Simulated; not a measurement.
## Run report: Cu, geometry relaxation (part 1 of 3)

The run: geometry relaxation of Cu (slab, 16 atoms in the cell). Method and program: DFT PBE+D3(BJ), scalar-relativistic, plane waves, PAW, no spin polarisation.

The structure derives from an entry of the Crystallography Open Database. The input holds or restrains some coordinates. It belongs to a series of runs on one base structure; here: clean slab, lower planes held. Figures and captions count atoms from 1; the log counts them from 0 in places.

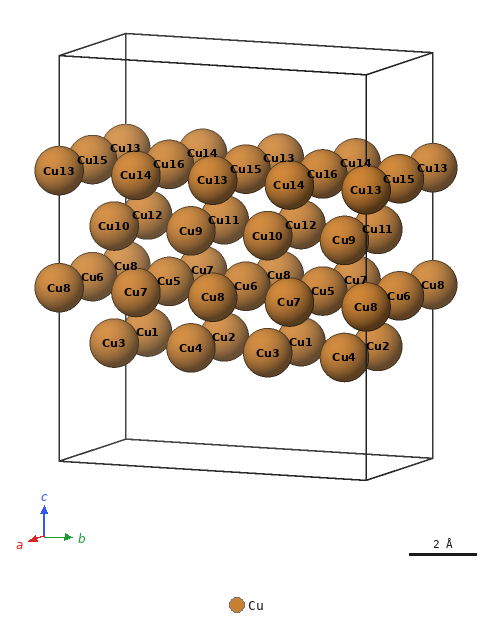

**Figure 1.** The starting structure (spheres-only view of the 1 × 2 repeat of the cell, with the vacuum cut short, seen slightly off an axis; atoms are numbered from 1 in the order of the input). An atom can appear more than once, as a periodic image.

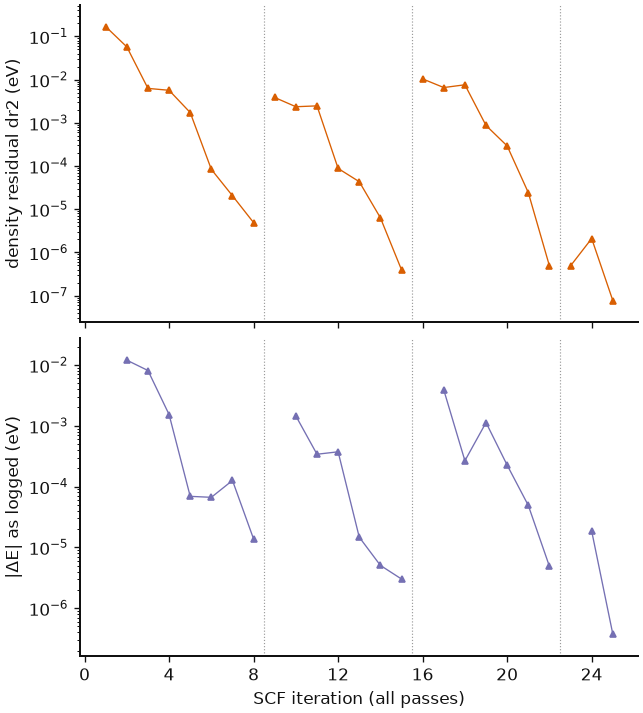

**Figure 2.** Convergence of the self-consistent field: density residual dr2 and size of the energy change against the SCF iteration. The dotted lines part the SCF passes of the relaxation: geometry steps, rejected trials and re-solves on a re-selected basis. The passes take 8, 7, 7 and 3 iterations.

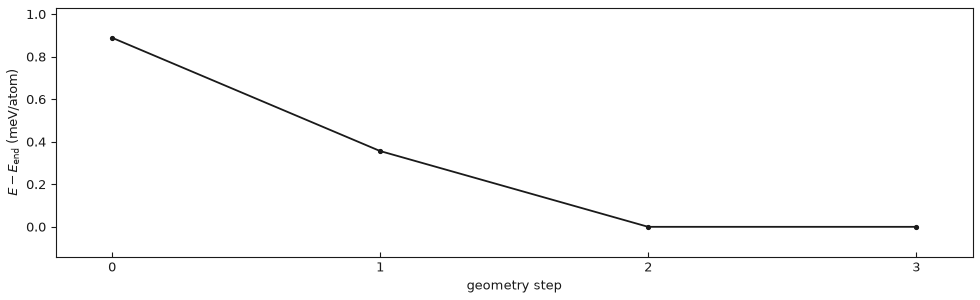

**Figure 3.** Progress of the restrained relaxation, step by step (the first geometry is step 0 here and step 1 in the log).

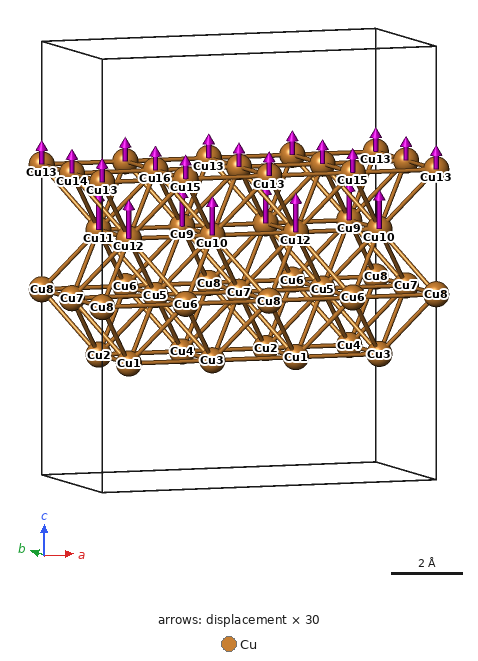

**Figure 4.** The starting structure with the displacements as pink arrows, magnified 30 times (ball-and-stick view of the 2 × 1 repeat of the cell, with the vacuum cut short, seen slightly off an axis). The largest moves, 0.038 Å, are those of Cu9, Cu10, Cu11 and Cu12. The cell stays as it was. Distances before and after: Cu5–Cu10 2.520 → 2.546 Å, Cu10–Cu13 2.520 → 2.510 Å. Over 3 geometry steps the energy falls by 0.9 meV per atom. The largest force component left free by the constraints goes from 0.22 to 0.0021 eV/Å. (Atoms are counted from 1 in the order of the input.)

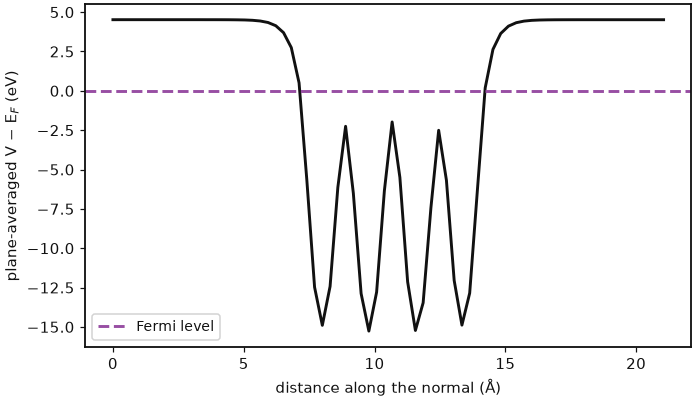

**Figure 5.** Plane average of the electrostatic potential energy of an electron across the cell, from the Fermi level. The vacuum level lies 4.52 eV above the Fermi level.

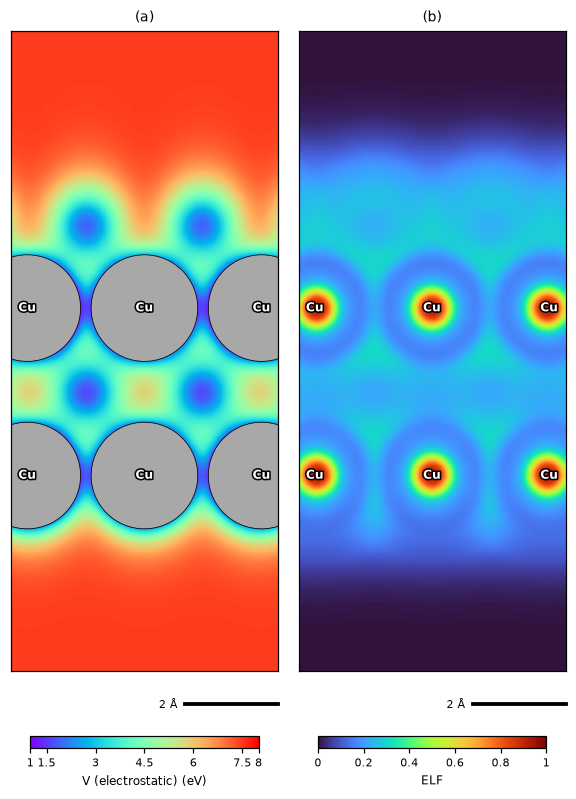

**Figure 6.** (a) electrostatic potential (local pseudopotential plus Hartree) felt by an electron; (b) ELF on the (100) plane of the calculation cell, a cut from vacuum to vacuum. Grey discs, where drawn, cover atomic cores. Cu–Cu (2.52 Å): the ELF is about 0.25 at the midpoint (no shared electron pair). The strong features right at Cu lie inside the PAW spheres (semicore, d or f shells) and say nothing about bonding. The plotted fields are those of the smooth pseudo-waves, so they aren't physical inside the PAW spheres.

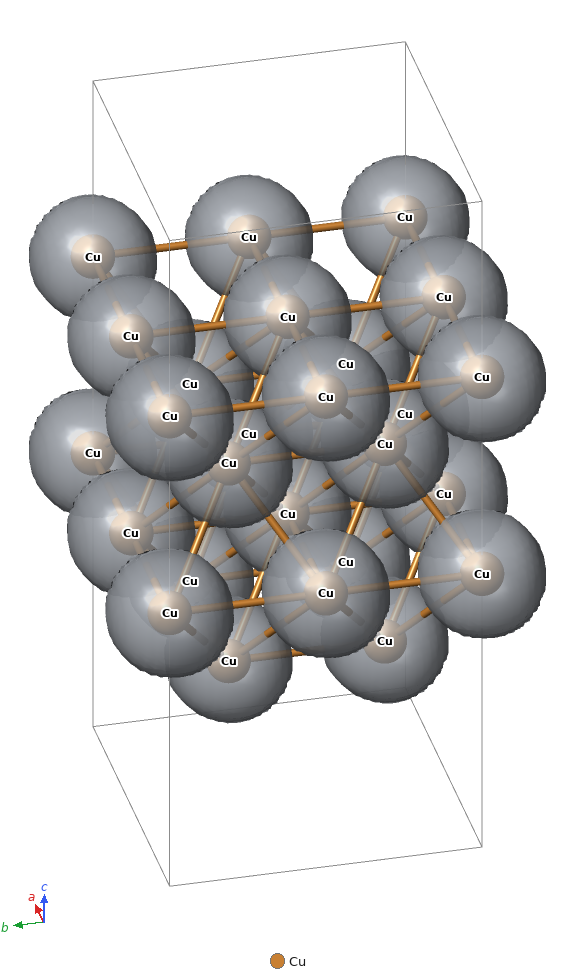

**Figure 7.** Isosurface of the valence pseudo-density at 0.4 e/Å³ (grey), seen at an oblique angle. Sticks mark near contacts. At this value the density breaks into separate islands; it holds about 90 % of the electrons treated as valence (semicore included). It is pinched off along the Cu–Cu (2.51 Å) contacts. On the grid the lowest density along these lines, outside the cores, is 0.29 e/Å³ (Cu–Cu, 2.51 Å).

The input that produced these results follows, with the program's output.

The input
```yaml
crystal:
  lattice:
    - [5.0393684365, 0.0, 0.0]
    - [0.0, 5.0393684365, 0.0]
    - [0.0, 0.0, 21.3450573916]
  atoms:
    - { symbol: Cu, position: [0.25, 0.25, 0.3747940262] }
    - { symbol: Cu, position: [0.25, 0.75, 0.3747940262] }
    - { symbol: Cu, position: [0.75, 0.25, 0.3747940262] }
    - { symbol: Cu, position: [0.75, 0.75, 0.3747940262] }
    - { symbol: Cu, position: [0.5, 0.5, 0.4582646754] }
    - { symbol: Cu, position: [0.5, 0.0, 0.4582646754] }
    - { symbol: Cu, position: [0.0, 0.5, 0.4582646754] }
    - { symbol: Cu, position: [0.0, 0.0, 0.4582646754] }
    - { symbol: Cu, position: [0.75, 0.75, 0.5417353246] }
    - { symbol: Cu, position: [0.75, 0.25, 0.5417353246] }
    - { symbol: Cu, position: [0.25, 0.75, 0.5417353246] }
    - { symbol: Cu, position: [0.25, 0.25, 0.5417353246] }
    - { symbol: Cu, position: [0.0, 0.0, 0.6252059738] }
    - { symbol: Cu, position: [0.0, 0.5, 0.6252059738] }
    - { symbol: Cu, position: [0.5, 0.0, 0.6252059738] }
    - { symbol: Cu, position: [0.5, 0.5, 0.6252059738] }
basis:
  ecutwfc: 420
kpoints:
  mp_grid: { grid: [4, 4, 1] }
hamiltonian:
  xc: pbe
  dispersion: d3bj
scf:
  occupations: { method: gaussian, width: 0.1 }
output:
  forces: true
  eigenvalues: true
  write_density: true
  write_potential: true
  elf: true
  volumetric_format: npy
relax:
  adjacent_minimum: "off"
  f_tol: 0.03
  max_steps: 70
  constraints: [{ sites: [0, 1, 2, 3, 4, 5, 6, 7] }]
efield:
  axis: 3
  dipole_correction: true
  ramp_width: 0.04
```

Launch command:
```bash
dft run input.yaml --threads 4 --pin off --max-ram 12288MiB --backend cpu --events-out ev --progress --plain --runs-dir out
```

What the program printed
```
Engine: dft, x86_64-unknown-linux-gnu
Pseudopotentials: kind: paw
Pseudopotential: Cu, paw, valence charge 19, recommended cutoff 420 eV (normal), Cu.paw
Functional definition: PBE
  parameter kappa = 0.804
  parameter beta = 0.06672455060314922
  exchange = pbe_x(kappa = kappa, mu = beta*pi^2/3)
  correlation = pbe_c(beta = beta)
Crystal: 16 atoms, lattice volume = 542.063 Å³
Basis set: ecut = 420 eV, 10651 PW (Γ), exchange–correlation on 72×72×288 points (8 copies of the dense FFT grid, shifted against one another)
Bands: 183, of which v1, the nominal top of the filled ones, is band 152 counted from 1 (151 counted from 0)
Symmetry: 32 space group operations
k-points: 6 of 16
Non-local potential: Cu, projectors of the file, l = 0: 3, l = 1: 2, l = 2: 3, l = 3: 1
PAW form: soft (Blöchl's): semilocal exchange-correlation on the pseudo side does not see the compensation charge
PAW one-centre angular grid: Cu, 590 points (default); XC on 64 Gauss nodes
Initial density: superposition of atomic densities (neutral atoms: chi_scale 0, normalization atom), corrected by the library's trained network
Initial wavefunctions: pseudopotential atomic-orbital guess
Functional: x = pbe(κ = 0.804, μ = 0.2195149727645171), c = pbe(β = 0.06672455060314922)
SCF iter   1: F=—  HF=-106004.439123 eV  |F-HF|=—  |Δ(HF+E_count)|=         —  Δρ=2.39e-3  dr2=1.69e-1  ethr=1.77e-3  p=0.000 e·Å  D=1.36e-14 V/Å  ΔV_dip=-0.00 eV  dr2_dipole=1.11e-7  V_vac-E_F(+/−)=4.45/4.45 eV  ⟨swp⟩=7.3  Hψ=4530  notcnv=0  defer=55
efield: sawtooth ramp at fractional position 0.9800 (placed from the atoms, in the widest stretch of the axis that holds none; the zero of the levels goes with the place), width 0.0400; the density the first Hamiltonian is built on has a dipole p = 0.000 e·Å; the dipole correction subtracts the counter field D = 1.36e-14 V/Å, which shifts the + side's vacuum level by -0.00 eV against the − side's; the planar-averaged density in the ramp window peaks in size at 5.6e-5 e/Å³
preconditioner: auto → LDOS  [metal: Δε(μ)=0.070 eV  Ē_g=8.159 eV  σ=0.100 eV  W_gap=0.38  n_scr=120 (ndim 8)  ℏωp=21.2 eV  f_vac=0.609  D(μ)=9.66/eV (n_scr^D=60)  β→1.0]
SCF iter   2: F=—  HF=-106004.451130 eV  |F-HF|=—  |Δ(HF+E_count)|=   1.20e-2  Δρ=4.01e-3  dr2=5.73e-2  ethr=5.57e-5  p=-0.000 e·Å  D=-7.27e-5 V/Å  ΔV_dip=0.00 eV  dr2_dipole=2.18e-6  V_vac-E_F(+/−)=4.51/4.51 eV  ⟨swp⟩=2.0  Hψ=1788  notcnv=0  defer=116
SCF iter   3: F=—  HF=-106004.443023 eV  |F-HF|=—  |Δ(HF+E_count)|=   8.11e-3  Δρ=8.78e-4  dr2=6.27e-3  ethr=1.89e-5  p=0.000 e·Å  D=2.39e-5 V/Å  ΔV_dip=-0.00 eV  dr2_dipole=2.38e-7  V_vac-E_F(+/−)=4.49/4.49 eV  ⟨swp⟩=2.0  Hψ=1464  notcnv=0  defer=116
SCF iter   4: F=—  HF=-106004.444550 eV  |F-HF|=—  |Δ(HF+E_count)|=   1.53e-3  Δρ=7.98e-4  dr2=5.67e-3  ethr=2.06e-6  p=-0.000 e·Å  D=-5.57e-5 V/Å  ΔV_dip=0.00 eV  dr2_dipole=7.85e-6  V_vac-E_F(+/−)=4.50/4.50 eV  ⟨swp⟩=2.7  Hψ=1496  notcnv=0  defer=116
SCF iter   5: F=—  HF=-106004.444481 eV  |F-HF|=—  |Δ(HF+E_count)|=   6.90e-5  Δρ=5.16e-4  dr2=1.73e-3  ethr=1.86e-6  p=0.000 e·Å  D=4.84e-5 V/Å  ΔV_dip=-0.00 eV  dr2_dipole=7.96e-7  V_vac-E_F(+/−)=4.51/4.51 eV  ⟨swp⟩=2.0  Hψ=1441  notcnv=0  defer=116
SCF iter   6: F=—  HF=-106004.444414 eV  |F-HF|=—  |Δ(HF+E_count)|=   6.65e-5  Δρ=1.37e-4  dr2=8.37e-5  ethr=5.68e-7  p=-0.000 e·Å  D=-1.24e-5 V/Å  ΔV_dip=0.00 eV  dr2_dipole=1.03e-7  V_vac-E_F(+/−)=4.52/4.51 eV  ⟨swp⟩=2.0  Hψ=1447  notcnv=0  defer=116
SCF iter   7: F=—  HF=-106004.444540 eV  |F-HF|=—  |Δ(HF+E_count)|=   1.26e-4  Δρ=7.67e-5  dr2=2.05e-5  ethr=7.40e-9  p=0.000 e·Å  D=1.35e-5 V/Å  ΔV_dip=-0.00 eV  dr2_dipole=1.69e-9  V_vac-E_F(+/−)=4.52/4.52 eV  ⟨swp⟩=36.8  Hψ=12959  notcnv=0
SCF iter   8: F=-106004.444554 eV  HF=-106004.444554 eV  |F-HF|=1.88e-7  |Δ(HF+E_count)|=   1.37e-5  Δρ=3.63e-5  dr2=4.90e-6  ethr=6.73e-9  p=-0.000 e·Å  D=-4.38e-6 V/Å  ΔV_dip=0.00 eV  dr2_dipole=3.16e-8  V_vac-E_F(+/−)=4.52/4.52 eV  ⟨swp⟩=15.0  Hψ=9931  notcnv=0
SCF 1 converged in 8 iterations: F = -106004.444554 eV  dr2 = 4.90e-6
  greatest PAW one-centre occupation: 1.000 electrons in one spin orbital (limit 2), on the Cu atom at site 15 (counted from 0), in its partial waves of l = 0
relax step   1: F+E_penalty+E_count = -106004.44455397 eV  Δ(F+E_penalty+E_count) = +0.000e0 eV  max|allowed force component| = 2.240e-1 eV/Å  Δτ_max = 0.0000 Å  (8 SCF iters, dr2 threshold 2.25e-5 eV, accepted)
Initial density: handed on by an earlier stage of this run
Initial wavefunctions: those handed on with the density
iter 1 solved again at ethr=1.28e-6 eV; its pass at ethr=3.10e-3 eV (dr2=3.89e-3 eV) is discarded
```
